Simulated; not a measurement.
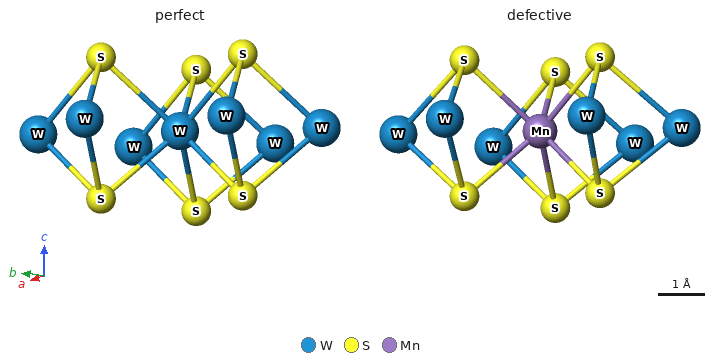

Left: perfect WS$_{2}$. Right: the same region with one point defect, after relaxing the atoms in a supercell of 42 sites. Style: ball-and-stick. Shown: the atoms within 3.3 Å of one point, from a free direction.

Method: DFT PBE, scalar-relativistic, plane waves, PAW. Settings: plane-wave cutoff 420 eV; k-point mesh 2 × 2 × 2; occupations gaussian; smearing width 0.01 eV; collinear spin. The cell is small and the k-mesh coarse, so the numbers are rough. A uniform background neutralises the charged cell. The axes drawn are those of the host's conventional cell.

**Which defect is it?**

A tungsten atom is replaced by manganese.

The charge state of the cell is +1.

**How does the lattice respond?**

In the host the W atom has 6 S at 2.42 Å; the Mn atom ends with 6 S at 2.32 Å. Of the host's atoms, a sulfur atom moves furthest from its site, by 0.10 Å.

Limits of the set-up: without a dispersion correction the spacing of layers or molecules that only dispersion holds together is unreliable.

Timing: one of the runs behind this, the PBE single point (42 atoms in its input), needed 21 s (wall time) on 4 threads of Arm Neoverse V1, with a peak memory of 3.6 GiB. The machine was shared, and the program was a development build.
